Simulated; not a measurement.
# Geometry relaxation, with input and output: MoTe2 (part 1 of 2)

System: MoTe2 (P6₃/mmc, 6 atoms in the cell).
Method: DFT PBE, scalar-relativistic, plane waves, PAW, no spin polarisation.

The structure derives from a Materials Project entry. It belongs to a series of runs on one base structure; here: relaxed at 40 GPa. Figures and captions count atoms from 1; the log counts them from 0 in places.

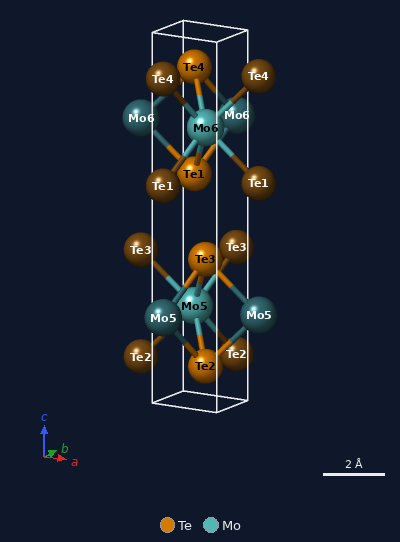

**Figure 1.** The starting structure (ball-and-stick view of the cell of the calculation, seen slightly off an axis; neighbours outside the cell are drawn fainter; atoms are numbered from 1 in the order of the input). An atom can appear more than once, as a periodic image. Near neighbours in the periodic cell (some may lie outside the picture): Te has 3 Mo at 2.59 Å; Mo has 6 Te at 2.59 Å.

## Summary

- outcome: converged
- space group (tolerance 0.01 Å): P6₃/mmc (194)
- electrons treated: 92
- free energy: −37829.4694 eV
- Fermi energy: 19.576 eV
- gap on the k-point mesh: none (metallic)
- pressure: 39.97 GPa
- final volume: 108.80 Å³
- largest force (length of the vector) at the end: 0.006 eV/Å
- final cell: a = 3.186 Å, b = 3.186 Å, c = 12.374 Å, α = 90.00°, β = 90.00°, γ = 120.00°
- hardware: 1 thread of Arm Neoverse V2, 24 GiB of memory available, shared host
- wall time: 1.8 min
- peak memory: 0.56 GiB

## Notes

The cell was relaxed to the target pressure of the input; what is minimised is then the enthalpy E + pV.

## Input file
```yaml
crystal:
  lattice:
    - [3.234010638, 0.0, 0.0]
    - [-1.617005319, 2.8007353686, 0.0]
    - [0.0, 0.0, 12.3871305695]
  atoms:
    - { symbol: Te, position: [0.3333333333, 0.6666666667, 0.6056635155] }
    - { symbol: Te, position: [0.6666666667, 0.3333333333, 0.1056635155] }
    - { symbol: Te, position: [0.6666666667, 0.3333333333, 0.3943364845] }
    - { symbol: Te, position: [0.3333333333, 0.6666666667, 0.8943364845] }
    - { symbol: Mo, position: [0.3333333333, 0.6666666667, 0.25] }
    - { symbol: Mo, position: [0.6666666667, 0.3333333333, 0.75] }
basis:
  ecutwfc: 420
kpoints:
  mp_grid: { grid: [12, 12, 4] }
hamiltonian:
  xc: pbe
scf:
  occupations: { method: gaussian, width: 0.1 }
output:
  forces: true
  stress: true
  eigenvalues: true
  write_density: true
  write_potential: true
  elf: true
  volumetric_format: npy
relax:
  adjacent_minimum: "off"
  f_tol: 0.008
  max_steps: 50
  cell: { stress_tol: 0.08, p_target: 40.0 }
```

Run as:
```bash
dft run input.yaml --threads 1 --pin off --max-ram 2560MiB --backend cpu --events-out ev --progress --plain --runs-dir out
```

## Output
```
Engine: dft, aarch64-unknown-linux-gnu
Pseudopotentials: kind: paw
Pseudopotential: Te, paw, valence charge 16, recommended cutoff 420 eV (normal), Te.paw
Pseudopotential: Mo, paw, valence charge 14, recommended cutoff 420 eV (normal), Mo.paw
Functional definition: PBE
  parameter kappa = 0.804
  parameter beta = 0.06672455060314922
  exchange = pbe_x(kappa = kappa, mu = beta*pi^2/3)
  correlation = pbe_c(beta = beta)
Crystal: 6 atoms, lattice volume = 112.198 Å³
Basis set: ecut = 420 eV, 2249 PW (Γ), exchange–correlation on 48×48×180 points (8 copies of the dense FFT grid, shifted against one another)
Bands: 56, of which v1, the nominal top of the filled ones, is band 46 counted from 1 (45 counted from 0)
Symmetry: 24 space group operations
Space group: P63/mmc (ITA 194), of the structure as read, at distance tolerance 4.8e-5 Å
k-points: 57 of 576
Non-local potential: Te, projectors of the file, l = 0: 2, l = 1: 2, l = 2: 2, l = 3: 2
Non-local potential: Mo, projectors of the file, l = 0: 3, l = 1: 2, l = 2: 2, l = 3: 1
PAW form: soft (Blöchl's): semilocal exchange-correlation on the pseudo side does not see the compensation charge
PAW one-centre angular grid: Te, 590 points (default); XC on 64 Gauss nodes
PAW one-centre angular grid: Mo, 590 points (default); XC on 64 Gauss nodes
Initial density: superposition of atomic densities (neutral atoms: chi_scale 0, normalization atom), corrected by the library's trained network
Initial wavefunctions: pseudopotential atomic-orbital guess
Functional: x = pbe(κ = 0.804, μ = 0.2195149727645171), c = pbe(β = 0.06672455060314922)
SCF iter   1: F=—  HF=-37830.131223 eV  |F-HF|=—  |Δ(HF+E_count)|=         —  Δρ=6.92e-3  dr2=4.61e-2  ethr=1.77e-3  ⟨swp⟩=7.0  Hψ=12219  notcnv=0
preconditioner: auto → Kerker (q_TF=auto, 2.640 Å⁻¹)  [metal: Δε(μ)=0.022 eV  Ē_g=8.742 eV  σ=0.100 eV  W_gap=0.12  n_scr=40 (ndim 8)  ℏωp=21.0 eV  f_vac=0.000  D(μ)=0.91/eV (n_scr^D=4)]
SCF iter   2: F=—  HF=-37830.131326 eV  |F-HF|=—  |Δ(HF+E_count)|=   1.02e-4  Δρ=3.96e-3  dr2=1.92e-2  ethr=5.01e-5  ⟨swp⟩=1.9  Hψ=3871  notcnv=0
SCF iter   3: F=—  HF=-37830.131307 eV  |F-HF|=—  |Δ(HF+E_count)|=   1.86e-5  Δρ=5.50e-4  dr2=9.23e-4  ethr=2.09e-5  ⟨swp⟩=2.1  Hψ=3842  notcnv=0
SCF iter   4: F=—  HF=-37830.131189 eV  |F-HF|=—  |Δ(HF+E_count)|=   1.18e-4  Δρ=1.73e-4  dr2=6.88e-5  ethr=1.00e-6  ⟨swp⟩=2.0  Hψ=3814  notcnv=0
SCF iter   5: F=—  HF=-37830.131182 eV  |F-HF|=—  |Δ(HF+E_count)|=   7.20e-6  Δρ=5.98e-5  dr2=5.08e-6  ethr=7.48e-8  ⟨swp⟩=2.6  Hψ=5051  notcnv=0
SCF iter   6: F=—  HF=-37830.131182 eV  |F-HF|=—  |Δ(HF+E_count)|=   2.56e-7  Δρ=1.71e-5  dr2=3.50e-7  ethr=5.53e-9  ⟨swp⟩=2.0  Hψ=5517  notcnv=0
SCF iter   7: F=-37830.131182 eV  HF=-37830.131182 eV  |F-HF|=2.36e-9  |Δ(HF+E_count)|=   9.58e-8  Δρ=4.58e-6  dr2=2.56e-8  ethr=1.09e-10  ⟨swp⟩=13.0  Hψ=20700  notcnv=0
SCF 1 converged in 7 iterations: F = -37830.131182 eV  dr2 = 2.56e-8
  greatest PAW one-centre occupation: 0.998 electrons in one spin orbital (limit 2), on the Mo atom at site 5 (counted from 0), in its partial waves of l = 0
relax step   1: F+E_penalty+E_count = -37830.13118203 eV  Δ(F+E_penalty+E_count) = +0.000e0 eV  max|allowed force component| = 1.197e0 eV/Å  Δτ_max = 0.0000 Å  P = +37.685 GPa  Ω = 112.198 Å³  (7 SCF iters, dr2 threshold 1.00e-7 eV, accepted)
Crystal: 6 atoms, lattice volume = 100.974 Å³
Basis set: ecut = 420 eV, 1973 PW (Γ), exchange–correlation on 48×48×180 points (8 copies of the dense FFT grid, shifted against one another)
Initial density: handed on by an earlier stage of this run
Initial wavefunctions: those handed on with the density
iter 1 solved again at ethr=1.16e-4 eV; its pass at ethr=3.10e-3 eV (dr2=1.06e-1 eV) is discarded
SCF iter   1: F=—  HF=-37826.396834 eV  |F-HF|=—  |Δ(HF+E_count)|=         —  Δρ=1.17e-2  dr2=1.06e-1  ethr=1.16e-4  ⟨swp⟩=1.1  Hψ=15316  notcnv=0
preconditioner: auto → Kerker (q_TF=auto, 2.686 Å⁻¹)  [metal: Δε(μ)=0.026 eV  Ē_g=9.103 eV  σ=0.100 eV  W_gap=0.14  n_scr=40 (ndim 8)  ℏωp=22.2 eV  f_vac=0.000  D(μ)=1.97/eV (n_scr^D=6)]
SCF iter   2: F=—  HF=-37826.388718 eV  |F-HF|=—  |Δ(HF+E_count)|=   8.12e-3  Δρ=7.18e-3  dr2=4.19e-2  ethr=1.15e-4  ⟨swp⟩=1.0  Hψ=3192  notcnv=0
SCF iter   3: F=—  HF=-37826.383022 eV  |F-HF|=—  |Δ(HF+E_count)|=   5.70e-3  Δρ=8.23e-4  dr2=7.01e-4  ethr=4.55e-5  ⟨swp⟩=2.5  Hψ=4910  notcnv=0
SCF iter   4: F=—  HF=-37826.382878 eV  |F-HF|=—  |Δ(HF+E_count)|=   1.45e-4  Δρ=2.02e-4  dr2=5.39e-5  ethr=7.62e-7  ⟨swp⟩=2.2  Hψ=4214  notcnv=0
SCF iter   5: F=—  HF=-37826.382863 eV  |F-HF|=—  |Δ(HF+E_count)|=   1.46e-5  Δρ=5.60e-5  dr2=7.99e-6  ethr=5.86e-8  ⟨swp⟩=2.5  Hψ=4873  notcnv=0
SCF iter   6: F=-37826.382862 eV  HF=-37826.382862 eV  |F-HF|=1.82e-7  |Δ(HF+E_count)|=   9.86e-7  Δρ=1.33e-5  dr2=2.50e-7  ethr=6.52e-10  ⟨swp⟩=7.9  Hψ=21065  notcnv=0
SCF 2 converged in 6 iterations: F = -37826.382862 eV  dr2 = 2.50e-7
  greatest PAW one-centre occupation: 0.998 electrons in one spin orbital (limit 2), on the Te atom at site 2 (counted from 0), in its partial waves of l = 2
relax step   2: F+E_penalty+E_count = -37826.38286207 eV  Δ(F+E_penalty+E_count) = +3.748e0 eV  max|allowed force component| = 3.487e0 eV/Å  Δτ_max = 0.1947 Å  P = +55.132 GPa  Ω = 100.974 Å³  energy of the carried Pulay correction = +3.784e-3 eV  (6 SCF iters, dr2 threshold 6.00e-7 eV, rejected (line search))
Crystal: 6 atoms, lattice volume = 109.773 Å³
Basis set: ecut = 420 eV, 2129 PW (Γ), exchange–correlation on 48×48×180 points (8 copies of the dense FFT grid, shifted against one another)
iter 1 solved again at ethr=8.99e-5 eV; its pass at ethr=3.10e-3 eV (dr2=8.27e-2 eV) is discarded
SCF iter   1: F=—  HF=-37829.710553 eV  |F-HF|=—  |Δ(HF+E_count)|=         —  Δρ=9.19e-3  dr2=8.63e-2  ethr=8.99e-5  ⟨swp⟩=1.5  Hψ=15340  notcnv=0
preconditioner: auto → Kerker (q_TF=auto, 2.649 Å⁻¹)  [metal: Δε(μ)=0.036 eV  Ē_g=8.771 eV  σ=0.100 eV  W_gap=0.20  n_scr=40 (ndim 8)  ℏωp=21.3 eV  f_vac=0.000  D(μ)=1.09/eV (n_scr^D=4)]
SCF iter   2: F=—  HF=-37829.705868 eV  |F-HF|=—  |Δ(HF+E_count)|=   4.69e-3  Δρ=5.63e-3  dr2=3.43e-2  ethr=8.99e-5  ⟨swp⟩=1.0  Hψ=3192  notcnv=0
SCF iter   3: F=—  HF=-37829.702830 eV  |F-HF|=—  |Δ(HF+E_count)|=   3.04e-3  Δρ=6.08e-4  dr2=5.50e-4  ethr=3.73e-5  ⟨swp⟩=2.0  Hψ=3984  notcnv=0
SCF iter   4: F=—  HF=-37829.702746 eV  |F-HF|=—  |Δ(HF+E_count)|=   8.40e-5  Δρ=1.83e-4  dr2=5.44e-5  ethr=5.97e-7  ⟨swp⟩=2.1  Hψ=4247  notcnv=0
SCF iter   5: F=—  HF=-37829.702744 eV  |F-HF|=—  |Δ(HF+E_count)|=   1.69e-6  Δρ=5.51e-5  dr2=9.57e-6  ethr=5.92e-8  ⟨swp⟩=3.0  Hψ=5831  notcnv=0
SCF iter   6: F=—  HF=-37829.702742 eV  |F-HF|=—  |Δ(HF+E_count)|=   1.87e-6  Δρ=1.69e-5  dr2=6.92e-7  ethr=1.04e-8  ⟨swp⟩=2.2  Hψ=3892  notcnv=0
SCF iter   7: F=—  HF=-37829.702741 eV  |F-HF|=—  |Δ(HF+E_count)|=   1.27e-6  Δρ=4.82e-6  dr2=2.14e-8  ethr=7.52e-10  ⟨swp⟩=2.9  Hψ=5643  notcnv=0
SCF iter   8: F=—  HF=-37829.702741 eV  |F-HF|=—  |Δ(HF+E_count)|=   3.78e-9  Δρ=1.31e-6  dr2=2.86e-9  ethr=2.33e-11  ⟨swp⟩=2.0  Hψ=5303  notcnv=0
SCF iter   9: F=-37829.702741 eV  HF=-37829.702741 eV  |F-HF|=0.00e0  |Δ(HF+E_count)|=  4.80e-10  Δρ=3.43e-7  dr2=1.24e-10  ethr=1.00e-12  ⟨swp⟩=5.1  Hψ=15993  notcnv=0
SCF 3 converged in 9 iterations: F = -37829.702741 eV  dr2 = 1.24e-10
relax step   3: F+E_penalty+E_count = -37829.70274103 eV  Δ(F+E_penalty+E_count) = +4.284e-1 eV  max|allowed force component| = 2.270e-1 eV/Å  Δτ_max = 0.0473 Å  P = +38.738 GPa  Ω = 109.773 Å³  energy of the carried Pulay correction = +7.844e-4 eV  (9 SCF iters, accepted)
Crystal: 6 atoms, lattice volume = 108.471 Å³
iter 1 solved again at ethr=1.78e-6 eV; its pass at ethr=3.10e-3 eV (dr2=1.64e-3 eV) is discarded
SCF iter   1: F=—  HF=-37829.387741 eV  |F-HF|=—  |Δ(HF+E_count)|=         —  Δρ=9.43e-4  dr2=1.72e-3  ethr=1.78e-6  ⟨swp⟩=2.0  Hψ=15272  notcnv=0
preconditioner: auto → Kerker (q_TF=auto, 2.654 Å⁻¹)  [metal: Δε(μ)=0.045 eV  Ē_g=8.823 eV  σ=0.100 eV  W_gap=0.25  n_scr=40 (ndim 8)  ℏωp=21.4 eV  f_vac=0.000  D(μ)=1.25/eV (n_scr^D=4)]
SCF iter   2: F=—  HF=-37829.387602 eV  |F-HF|=—  |Δ(HF+E_count)|=   1.40e-4  Δρ=5.75e-4  dr2=7.00e-4  ethr=1.78e-6  ⟨swp⟩=1.0  Hψ=3192  notcnv=0
SCF iter   3: F=—  HF=-37829.387500 eV  |F-HF|=—  |Δ(HF+E_count)|=   1.02e-4  Δρ=7.92e-5  dr2=1.13e-5  ethr=7.61e-7  ⟨swp⟩=2.0  Hψ=3850  notcnv=0
SCF iter   4: F=—  HF=-37829.387483 eV  |F-HF|=—  |Δ(HF+E_count)|=   1.63e-5  Δρ=2.42e-5  dr2=9.43e-7  ethr=1.23e-8  ⟨swp⟩=2.4  Hψ=4612  notcnv=0
iter 5 did not close the SCF: its close was put off for the readings that it lacked (scf_convergence_deferred on its scf_iter line)
SCF iter   5: F=-37829.387483 eV  HF=-37829.387483 eV  |F-HF|=9.00e-8  |Δ(HF+E_count)|=   1.99e-7  Δρ=6.37e-6  dr2=1.13e-7  ethr=1.03e-9  ⟨swp⟩=3.0  Hψ=5723  notcnv=0
SCF iter   6: F=-37829.387483 eV  HF=-37829.387483 eV  |F-HF|=3.36e-9  |Δ(HF+E_count)|=   1.66e-8  Δρ=1.88e-6  dr2=5.91e-9  ethr=1.23e-10  ⟨swp⟩=6.0  Hψ=18113  notcnv=0
SCF 4 converged in 6 iterations: F = -37829.387483 eV  dr2 = 5.91e-9
relax step   4: F+E_penalty+E_count = -37829.38748304 eV  Δ(F+E_penalty+E_count) = +3.153e-1 eV  max|allowed force component| = 2.455e-2 eV/Å  Δτ_max = 0.0132 Å  P = +40.740 GPa  Ω = 108.471 Å³  energy of the carried Pulay correction = +1.213e-3 eV  (6 SCF iters, dr2 threshold 6.00e-7 eV, accepted)
Crystal: 6 atoms, lattice volume = 108.801 Å³
iter 1 solved again at ethr=3.84e-7 eV; its pass at ethr=3.10e-3 eV (dr2=3.53e-4 eV) is discarded
SCF iter   1: F=—  HF=-37829.470618 eV  |F-HF|=—  |Δ(HF+E_count)|=         —  Δρ=2.89e-4  dr2=3.93e-4  ethr=3.84e-7  ⟨swp⟩=3.0  Hψ=13355  notcnv=0
preconditioner: auto → Kerker (q_TF=auto, 2.653 Å⁻¹)  [metal: Δε(μ)=0.033 eV  Ē_g=8.805 eV  σ=0.100 eV  W_gap=0.18  n_scr=40 (ndim 8)  ℏωp=21.4 eV  f_vac=0.000  D(μ)=1.21/eV (n_scr^D=4)]
SCF iter   2: F=—  HF=-37829.470593 eV  |F-HF|=—  |Δ(HF+E_count)|=   2.45e-5  Δρ=1.62e-4  dr2=1.51e-4  ethr=3.84e-7  ⟨swp⟩=1.0  Hψ=3192  notcnv=0
SCF iter   3: F=—  HF=-37829.470576 eV  |F-HF|=—  |Δ(HF+E_count)|=   1.72e-5  Δρ=2.66e-5  dr2=3.70e-6  ethr=1.64e-7  ⟨swp⟩=1.6  Hψ=3282  notcnv=0
iter 4 did not close the SCF: its close was put off for the readings that it lacked (scf_convergence_deferred on its scf_iter line)
SCF iter   4: F=-37829.470575 eV  HF=-37829.470575 eV  |F-HF|=5.64e-8  |Δ(HF+E_count)|=   5.63e-7  Δρ=8.11e-6  dr2=1.01e-7  ethr=4.02e-9  ⟨swp⟩=2.0  Hψ=3936  notcnv=0
iter 5 did not close the SCF: its close was put off for the readings that it lacked (scf_convergence_deferred on its scf_iter line)
SCF iter   5: F=-37829.470575 eV  HF=-37829.470575 eV  |F-HF|=7.63e-9  |Δ(HF+E_count)|=   2.92e-8  Δρ=2.50e-6  dr2=1.27e-8  ethr=1.09e-10  ⟨swp⟩=2.0  Hψ=5407  notcnv=0
SCF iter   6: F=-37829.470575 eV  HF=-37829.470575 eV  |F-HF|=2.11e-10  |Δ(HF+E_count)|=   2.45e-9  Δρ=7.24e-7  dr2=7.58e-10  ethr=1.38e-11  ⟨swp⟩=5.5  Hψ=17174  notcnv=0
SCF 5 converged in 6 iterations: F = -37829.470575 eV  dr2 = 7.58e-10
relax step   5: F+E_penalty+E_count = -37829.47057537 eV  Δ(F+E_penalty+E_count) = -8.309e-2 eV  max|allowed force component| = 5.716e-3 eV/Å  Δτ_max = 0.0003 Å  P = +39.968 GPa  Ω = 108.801 Å³  energy of the carried Pulay correction = +1.104e-3 eV  (6 SCF iters, dr2 threshold 6.00e-7 eV, accepted)
Initial wavefunctions: pseudopotential atomic-orbital guess (no wavefunctions were taken with the density)
iter 1 solved again at ethr=1.97e-8 eV; its pass at ethr=3.10e-3 eV (dr2=1.81e-5 eV) is discarded
SCF iter   1: F=—  HF=-37829.469444 eV  |F-HF|=—  |Δ(HF+E_count)|=         —  Δρ=5.05e-5  dr2=3.80e-7  ethr=1.97e-8  ⟨swp⟩=4.0  Hψ=21636  notcnv=0
preconditioner: auto → Kerker (q_TF=auto, 2.653 Å⁻¹)  [metal: Δε(μ)=0.035 eV  Ē_g=8.804 eV  σ=0.100 eV  W_gap=0.19  n_scr=40 (ndim 8)  ℏωp=21.4 eV  f_vac=0.000  D(μ)=1.22/eV (n_scr^D=4)]
SCF iter   2: F=—  HF=-37829.469442 eV  |F-HF|=—  |Δ(HF+E_count)|=   2.04e-6  Δρ=2.63e-5  dr2=1.01e-7  ethr=4.14e-10  ⟨swp⟩=2.0  Hψ=5463  notcnv=0
SCF iter   3: F=—  HF=-37829.469443 eV  |F-HF|=—  |Δ(HF+E_count)|=   1.67e-7  Δρ=4.84e-6  dr2=5.93e-9  ethr=1.10e-10  ⟨swp⟩=2.1  Hψ=5760  notcnv=0
SCF iter   4: F=—  HF=-37829.469443 eV  |F-HF|=—  |Δ(HF+E_count)|=   4.98e-9  Δρ=4.07e-7  dr2=1.56e-10  ethr=6.45e-12  ⟨swp⟩=2.0  Hψ=5808  notcnv=0
iter 5 did not close the SCF: its close was put off for the readings that it lacked (scf_convergence_deferred on its scf_iter line)
SCF iter   5: F=-37829.469443 eV  HF=-37829.469443 eV  |F-HF|=0.00e0  |Δ(HF+E_count)|=  5.82e-11  Δρ=7.97e-8  dr2=1.39e-11  ethr=1.00e-12  ⟨swp⟩=1.0  Hψ=3192  notcnv=0
iter 6 did not close the SCF: its close was put off for the readings that it lacked (scf_convergence_deferred on its scf_iter line)
SCF iter   6: F=-37829.469443 eV  HF=-37829.469443 eV  |F-HF|=0.00e0  |Δ(HF+E_count)|=    0.00e0  Δρ=2.32e-8  dr2=1.82e-12  ethr=1.00e-12  ⟨swp⟩=1.0  Hψ=3192  notcnv=0
iter 7 did not close the SCF: its close was put off for the readings that it lacked (scf_convergence_deferred on its scf_iter line)
SCF iter   7: F=-37829.469443 eV  HF=-37829.469443 eV  |F-HF|=7.28e-12  |Δ(HF+E_count)|=  7.28e-12  Δρ=5.68e-9  dr2=6.66e-14  ethr=1.00e-12  ⟨swp⟩=1.0  Hψ=3192  notcnv=0
iter 8 did not close the SCF: its close was put off for the readings that it lacked (scf_convergence_deferred on its scf_iter line)
SCF iter   8: F=-37829.469443 eV  HF=-37829.469443 eV  |F-HF|=7.28e-12  |Δ(HF+E_count)|=    0.00e0  Δρ=1.83e-9  dr2=3.12e-15  ethr=1.00e-12  ⟨swp⟩=1.0  Hψ=3192  notcnv=0
SCF iter   9: F=-37829.469443 eV  HF=-37829.469443 eV  |F-HF|=1.46e-11  |Δ(HF+E_count)|=    0.00e0  Δρ=6.23e-10  dr2=5.41e-16  ethr=1.00e-12  ⟨swp⟩=2.9  Hψ=7986  notcnv=0
SCF 6 converged in 9 iterations: F = -37829.469443 eV  dr2 = 5.41e-16
relax step   6: F+E_penalty+E_count = -37829.46944257 eV  Δ(F+E_penalty+E_count) = +1.133e-3 eV  max|allowed force component| = 5.716e-3 eV/Å  Δτ_max = 0.0000 Å  P = +39.971 GPa  Ω = 108.801 Å³  stress off target by 4.20e-2 GPa  SCF on the basis re-selected at this cell (its energy is not comparable with the rows above)  (9 SCF iters)
```

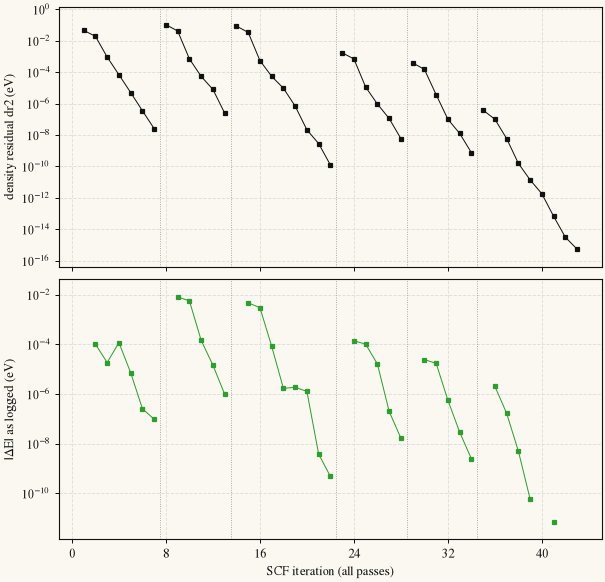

**Figure 2.** Convergence of the self-consistent field: density residual dr2 and size of the energy change against the SCF iteration. The dotted lines part the SCF passes of the relaxation: geometry steps, rejected trials and re-solves on a re-selected basis. The 6 passes take 6 to 9 iterations each, 43 in all.
